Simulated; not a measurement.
# What a change does: single-point calculation on MnS

System: MnS (2 atoms in the cell).
Method of run A: Kohn-Sham DFT of a periodic cell, HSE06 form with a typed share of exact exchange, built-in PAW, spin-polarised.

The structure derives from a Materials Project entry. Text and figures count atoms from 1; the logs count them from 0 in places.

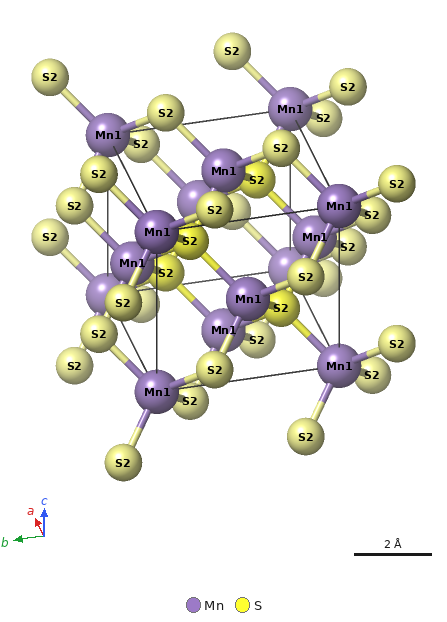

**Figure 1.** The structure (ball-and-stick view of the cell 4 times as large as that of the calculation, set on its symmetry axes, seen at an oblique angle; neighbours outside the cell are drawn fainter; atoms are numbered from 1 in the order of the input). An atom can appear more than once, as a periodic image. Near neighbours in the periodic cell (some may lie outside the picture): Mn has 4 S at 2.14 Å; S has 4 Mn at 2.14 Å.

Input file, run A:
```yaml
crystal:
  lattice:
    - [0.0, 2.4734634191, 2.4734634191]
    - [2.4734634191, 0.0, 2.4734634191]
    - [2.4734634191, 2.4734634191, 0.0]
  atoms:
    - { symbol: Mn, position: [0.0, 0.0, 0.0], spin: 4.0 }
    - { symbol: S, position: [0.75, 0.75, 0.75] }
hamiltonian:
  xc: { exchange: pbe, correlation: pbe, exx: { coeff: 0.4, omega: 0.2 } }
  pseudopotentials: { kind: paw }
magnetization:
  spin_polarized: true
kpoints:
  mp_grid: { grid: [5, 5, 5] }
scf:
  occupations: { method: fermi_dirac, width: 0.05 }
output:
  forces: true
  stress: true
  eigenvalues: true
```

Launched with:
```bash
dft run input.yaml --threads 2 --pin off --max-ram 5632MiB --backend cpu --events-out ev --progress --plain --runs-dir out
```

Hardware: 2 threads of Intel Xeon @ 2.50GHz (Skylake/Cascade Lake), 12 GiB of memory available, shared host.

Output, shortened to warnings, some set-up lines, iterations and results (run A):
```
Warning: output.stress: scf.convergence.dr2_threshold = 1e-7 eV (the SCF's general default) is looser than the 2e-10 eV advised for a printed stress (1e-10 eV for each atom of the cell: 2). What an SCF threshold leaves in a stress goes as its square root, and in the free energy as the threshold itself, and one threshold admits the most on a small cell: of the crystals measured, under no hybrid …
Warning: output.stress: scf.exx.energy_threshold = 1e-6 eV is looser than the 2e-8 eV advised for a stress under a hybrid functional (1e-8 eV for each atom of the cell: 2). Every SCF of the exchange loop can meet its threshold on dr2 while the loop round them stops early: no threshold on dr2 bounds what that leaves in the stress. Set scf.exx.energy_threshold to 2e-8 eV or tighter. The threshold …
Basis set: ecut = 420 eV, 609 PW (Γ), exchange–correlation on 48×48×48 points (8 copies of the dense FFT grid, shifted against one another)
Symmetry: 24 space group operations
k-points: 10 of 125 (time reversal used)
Initial density: superposition of atomic densities (chi_scale 0.1, normalization cell, long waves kept (reshape's long-wave potential 0.00 eV rms))
[...]
SCF iter   1: F=—  HF=-4801.918078 eV  |F-HF|=—  |Δ(HF+E_count)|=         —  Δρ=1.47e-1 (↑3.38e-2 ↓1.47e-1)  dr2=7.50e0  dr2_m=1.53e0  M=2.671 μB ∫|m|=2.799 μB  β_m=0.30  …
SCF iter   2: F=—  HF=-4801.077454 eV  |F-HF|=—  |Δ(HF+E_count)|=   8.41e-1  Δρ=5.82e-2 (↑5.51e-2 ↓5.82e-2)  dr2=4.61e-1  dr2_m=7.94e-1  M=2.807 μB ∫|m|=2.882 μB  β_m=0.30  …
SCF iter   3: F=—  HF=-4801.093948 eV  |F-HF|=—  |Δ(HF+E_count)|=   1.65e-2  Δρ=4.60e-2 (↑4.60e-2 ↓4.25e-2)  dr2=1.53e-1  dr2_m=5.04e-1  M=2.741 μB ∫|m|=2.818 μB  β_m=0.30  …
SCF iter   4: F=—  HF=-4801.119963 eV  |F-HF|=—  |Δ(HF+E_count)|=   2.60e-2  Δρ=3.68e-2 (↑3.68e-2 ↓3.01e-2)  dr2=1.29e-2  dr2_m=3.10e-1  M=2.696 μB ∫|m|=2.772 μB  β_m=0.30  …
SCF iter   5: F=—  HF=-4801.163295 eV  |F-HF|=—  |Δ(HF+E_count)|=   4.33e-2  Δρ=3.03e-2 (↑3.03e-2 ↓2.88e-2)  dr2=1.07e-3  dr2_m=2.42e-1  M=2.593 μB ∫|m|=2.681 μB  β_m=0.30  …
[... 175 lines ...]
SCF iter   7: F=-4801.389323 eV  HF=-4801.389323 eV  |F-HF|=1.82e-12  |Δ(HF+E_count)|=   6.97e-9  Δρ=7.10e-7 (↑7.10e-7 ↓5.97e-7)  dr2=1.21e-8  dr2_m=4.60e-11  M=4.952 μB …
SCF 11 converged in 7 iterations: F = -4801.389323 eV  dr2 = 1.21e-8
SCF iter   1: F=—  HF=-4801.389324 eV  |F-HF|=—  |Δ(HF+E_count)|=         —  Δρ=1.97e-6 (↑1.97e-6 ↓1.39e-6)  dr2=1.49e-9  dr2_m=4.69e-10  M=4.952 μB ∫|m|=4.952 μB  β_m=0.30  …
SCF iter   2: F=-4801.389324 eV  HF=-4801.389324 eV  |F-HF|=2.18e-11  |Δ(HF+E_count)|=   1.16e-9  Δρ=6.47e-7 (↑6.47e-7 ↓5.65e-7)  dr2=6.01e-10  dr2_m=6.09e-11  M=4.952 μB …
SCF 12 converged in 2 iterations: F = -4801.389324 eV  dr2 = 6.01e-10
  Residual-converged pass: ⟨swp⟩=1.9  Hψ=393  notcnv=0  max |occ|·‖R‖ = 2.2e-6 eV (tolerance 2.4e-6 eV)  dr2=6.01e-10  dr2_m=6.11e-11  dr2_onsite=7.04e-11  max |Δocc| = 8.8e-15
hybrid outer 11: dexx = +4.079e-9 eV, tail = 1.99e-9 eV, Δε = 1.58e-4 eV (about 7.34e-5 eV left of the loop's levels), ΔF = 3.24e-17 eV/Å (tail 1.56e-17)
this state was not tested for a lower state beside it, because the functional holds exact exchange (a hybrid, or Hartree-Fock), whose exchange loop this test does not read (fock_operator); the stability check (scf.self_checks: high) cannot read this state: a pseudopotential is PAW: the check reads …
hybrid SCF converged: 11 outer / 73 inner (+100 warm-up), last move |dexx| = 4.08e-9 eV, tail = 1.99e-9 eV
Magnetization: 4.9516 μB (12.9758 up, 8.0242 down)
Absolute magnetization: 4.9516 μB (∫|ρ↑−ρ↓|, with the PAW one-centre terms)
Spin contamination: 0.0221 ħ² per cell (⟨S²⟩ above its minimum at these occupations)
Per-site moments (μB) at R_I (Å): [(4.007218451022647, 0.8836088894622478), (0.1305235343550084, 0.8836088894622478)]
Free energy (F): -4801.389324 eV
Frozen-core exchange: fock
Harris-Foulkes:  -4801.389324 eV  (|F-HF|=2.18e-11)
Internal energy: -4801.387285 eV  (E = F + TS)
E sigma→0 (E₀):  -4801.388304 eV
Entropy (-TS):   -0.002038 eV (-1.019 meV/atom)
Fermi energy:    12.725222 eV
--- Per-component energies (eV) ---
  E_band       = -342.008001
  E_kinetic    = 420.268803
  E_local      = -2449.205140  (includes V_loc(G=0)·N_el)
  E_nonlocal   = 282.680301
  E_hartree    = 1019.940351
  E_xc         = -145.624678
  E_vxc        = -159.766821  (∫ρ·V_xc dr)
  E_exx        = -127.553599  (= α·E_x^exact, valence–valence)
  E_paw        = -1849.729775  (= ΣΔE_a)
  E_vpaw       = -220.758263  (= ΣTr[D̂ρ^β])
  E_aug_tail   = -0.000008  (compensation charges beyond the density's cutoff)
  E_ewald      = -1951.705460
  E_core_change = -0.458080  (= ΣΔE_core)
  E_smearing   = -0.002038  (= −TS)
  E_closure    = -0.000000  (closes the sum)
  Σ components = -4801.389324   (vs F -4801.389324, Δ=-9.09e-13)
--- Forces (eV/Å), atoms counted from 1 ---
  atom   1  Mn    -0.00000000     0.00000000    -0.00000000
  atom   2  S      0.00000000     0.00000000     0.00000000
  max |Σ_I F_I| component: 1.38e-16 eV/Å
--- Stress (GPa, compression-positive) ---
       63.464516      -0.000000      -0.000000
        0.000000      63.464516       0.000000
       -0.000000       0.000000      63.464516
  P = ⅓ Tr σ = 63.4645 GPa (634.645 kbar)
```

The input of run B differs as follows (lines with − go, lines with + come):
```diff
-  xc: { exchange: pbe, correlation: pbe, exx: { coeff: 0.4, omega: 0.2 } }
+  xc: { exchange: pbe, correlation: pbe, exx: { coeff: 0.5, omega: 0.2 } }
```

How does run B compare with run A?

The total energies belong to different methods, so their difference says nothing on which is more stable or more accurate. A gap of 0.43 eV opens on the mesh, where run A has none. The pressure goes from 63.46 to 66.18 GPa. The SCF takes 154 iterations against 173.

Output, shortened to warnings, some set-up lines, iterations and results (run B):
```
Warning: output.stress: scf.convergence.dr2_threshold = 1e-7 eV (the SCF's general default) is looser than the 2e-10 eV advised for a printed stress (1e-10 eV for each atom of the cell: 2). What an SCF threshold leaves in a stress goes as its square root, and in the free energy as the threshold itself, and one threshold admits the most on a small cell: of the crystals measured, under no hybrid …
Warning: output.stress: scf.exx.energy_threshold = 1e-6 eV is looser than the 2e-8 eV advised for a stress under a hybrid functional (1e-8 eV for each atom of the cell: 2). Every SCF of the exchange loop can meet its threshold on dr2 while the loop round them stops early: no threshold on dr2 bounds what that leaves in the stress. Set scf.exx.energy_threshold to 2e-8 eV or tighter. The threshold …
Basis set: ecut = 420 eV, 609 PW (Γ), exchange–correlation on 48×48×48 points (8 copies of the dense FFT grid, shifted against one another)
Symmetry: 24 space group operations
k-points: 10 of 125 (time reversal used)
Initial density: superposition of atomic densities (chi_scale 0.1, normalization cell, long waves kept (reshape's long-wave potential 0.00 eV rms))
[...]
SCF iter   1: F=—  HF=-4801.916004 eV  |F-HF|=—  |Δ(HF+E_count)|=         —  Δρ=1.46e-1 (↑3.38e-2 ↓1.46e-1)  dr2=7.50e0  dr2_m=1.53e0  M=2.671 μB ∫|m|=2.799 μB  β_m=0.30  …
SCF iter   2: F=—  HF=-4801.076573 eV  |F-HF|=—  |Δ(HF+E_count)|=   8.39e-1  Δρ=5.83e-2 (↑5.52e-2 ↓5.83e-2)  dr2=4.61e-1  dr2_m=7.96e-1  M=2.805 μB ∫|m|=2.880 μB  β_m=0.30  …
SCF iter   3: F=—  HF=-4801.093154 eV  |F-HF|=—  |Δ(HF+E_count)|=   1.66e-2  Δρ=4.61e-2 (↑4.61e-2 ↓4.25e-2)  dr2=1.53e-1  dr2_m=5.05e-1  M=2.739 μB ∫|m|=2.817 μB  β_m=0.30  …
SCF iter   4: F=—  HF=-4801.119263 eV  |F-HF|=—  |Δ(HF+E_count)|=   2.61e-2  Δρ=3.68e-2 (↑3.68e-2 ↓3.01e-2)  dr2=1.29e-2  dr2_m=3.10e-1  M=2.694 μB ∫|m|=2.770 μB  β_m=0.30  …
SCF iter   5: F=—  HF=-4801.162670 eV  |F-HF|=—  |Δ(HF+E_count)|=   4.34e-2  Δρ=3.04e-2 (↑3.04e-2 ↓2.88e-2)  dr2=1.10e-3  dr2_m=2.43e-1  M=2.591 μB ∫|m|=2.679 μB  β_m=0.30  …
[... 154 lines ...]
SCF iter   7: F=-4801.866982 eV  HF=-4801.866982 eV  |F-HF|=2.10e-9  |Δ(HF+E_count)|=   3.64e-7  Δρ=3.06e-6 (↑3.02e-6 ↓3.06e-6)  dr2=7.35e-9  dr2_m=1.27e-9  M=4.999 μB …
SCF 9 converged in 7 iterations: F = -4801.866982 eV  dr2 = 7.35e-9
SCF iter   1: F=—  HF=-4801.866982 eV  |F-HF|=—  |Δ(HF+E_count)|=         —  Δρ=4.51e-6 (↑4.51e-6 ↓4.14e-6)  dr2=5.89e-9  dr2_m=2.73e-9  M=4.999 μB ∫|m|=4.999 μB  β_m=0.30  …
SCF iter   2: F=-4801.866982 eV  HF=-4801.866982 eV  |F-HF|=7.28e-11  |Δ(HF+E_count)|=   1.18e-9  Δρ=1.09e-6 (↑1.09e-6 ↓1.07e-6)  dr2=6.69e-10  dr2_m=2.34e-10  M=4.999 μB …
SCF 10 converged in 2 iterations: F = -4801.866982 eV  dr2 = 6.69e-10
  Residual-converged pass: ⟨swp⟩=2.3  Hψ=518  notcnv=0  max |occ|·‖R‖ = 2.1e-6 eV (tolerance 2.4e-6 eV)  dr2=6.70e-10  dr2_m=2.36e-10  dr2_onsite=2.09e-10  max |Δocc| = 5.3e-14
hybrid outer 9: dexx = +4.481e-9 eV, tail = 2.84e-9 eV, Δε = 2.42e-4 eV (about 1.05e-4 eV left of the loop's levels), ΔF = 2.54e-17 eV/Å (tail 2.51e-17)
this state was not tested for a lower state beside it, because the functional holds exact exchange (a hybrid, or Hartree-Fock), whose exchange loop this test does not read (fock_operator); the stability check (scf.self_checks: high) cannot read this state: a pseudopotential is PAW: the check reads …
hybrid SCF converged: 9 outer / 54 inner (+100 warm-up), last move |dexx| = 4.48e-9 eV, tail = 2.84e-9 eV
Magnetization: 4.9991 μB (12.9996 up, 8.0004 down)
Absolute magnetization: 4.9991 μB (∫|ρ↑−ρ↓|, with the PAW one-centre terms)
Spin contamination: 0.0134 ħ² per cell (⟨S²⟩ above its minimum at these occupations)
Per-site moments (μB) at R_I (Å): [(4.071702224445294, 0.8836088894622478), (0.12439037211762981, 0.8836088894622478)]
Free energy (F): -4801.866982 eV
Frozen-core exchange: fock
Harris-Foulkes:  -4801.866982 eV  (|F-HF|=7.28e-11)
Internal energy: -4801.866742 eV  (E = F + TS)
E sigma→0 (E₀):  -4801.866862 eV
Entropy (-TS):   -0.000240 eV (-0.120 meV/atom)
Fermi energy:    12.888732 eV
--- Per-component energies (eV) ---
  E_band       = -362.501183
  E_kinetic    = 420.580373
  E_local      = -2451.349812  (includes V_loc(G=0)·N_el)
  E_nonlocal   = 283.956693
  E_hartree    = 1021.714200
  E_xc         = -128.568000
  E_vxc        = -140.443736  (∫ρ·V_xc dr)
  E_exx        = -159.936907  (= α·E_x^exact, valence–valence)
  E_paw        = -1835.990042  (= ΣΔE_a)
  E_vpaw       = -198.799312  (= ΣTr[D̂ρ^β])
  E_aug_tail   = -0.000008  (compensation charges beyond the density's cutoff)
  E_ewald      = -1951.705460
  E_core_change = -0.567779  (= ΣΔE_core)
  E_smearing   = -0.000240  (= −TS)
  E_closure    = -0.000000  (closes the sum)
  Σ components = -4801.866982   (vs F -4801.866982, Δ=-9.09e-13)
--- Forces (eV/Å), atoms counted from 1 ---
  atom   1  Mn    -0.00000000     0.00000000     0.00000000
  atom   2  S      0.00000000     0.00000000     0.00000000
  max |Σ_I F_I| component: 1.60e-16 eV/Å
--- Stress (GPa, compression-positive) ---
       66.179067      -0.000000      -0.000000
        0.000000      66.179067       0.000000
       -0.000000       0.000000      66.179067
  P = ⅓ Tr σ = 66.1791 GPa (661.791 kbar)
```

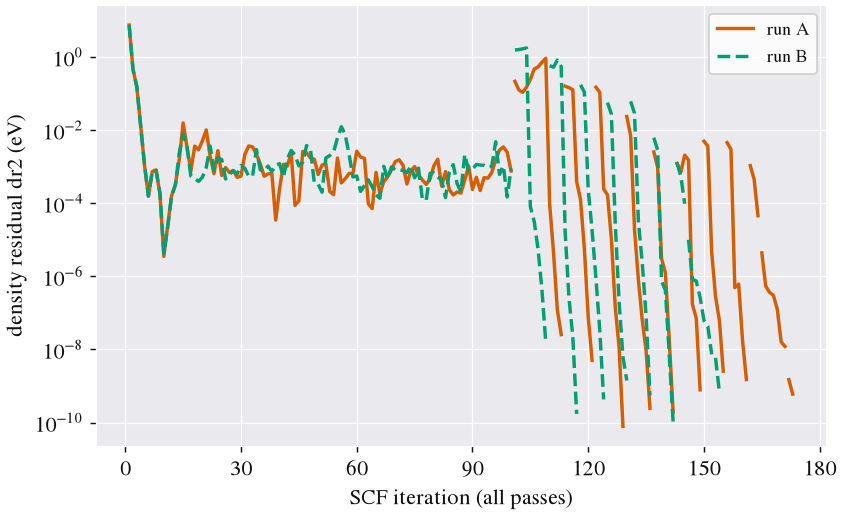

**Figure 2.** Convergence of the two runs: density residual dr2 against the SCF iteration. A break in a curve parts two SCF passes. Run A takes 173 iterations in all, and run B takes 154.

The two runs side by side:

```csv
quantity,run A,run B
outcome,converged,converged
free energy per atom (eV),−2400.6947,−2400.9335
"energy per atom, smearing taken to zero (eV)",−2400.6942,−2400.9334
gap on the mesh (eV),0.00,0.43
net moment of the cell (μB),4.95,5.00
absolute moment of the cell (μB),4.95,5.00
pressure (GPa),63.46,66.18
largest force (eV/Å),0.000,0.000
SCF iterations,173,154
irreducible k-points,10,10
plane waves at Γ,609,609
wall time (shared host),53 s,47 s
```

For both runs: Warnings: no lower state was ruled out; the exchange loop's threshold is looser than advised for the stress; the SCF threshold is looser than advised for the printed stress. Points of doubt noted for this run: state may lie high. For run A: The cell is under a pressure of 63 GPa at this level, so it is not at its volume of zero pressure. For run B: The cell is under a pressure of 66 GPa at this level, so it is not at its volume of zero pressure.
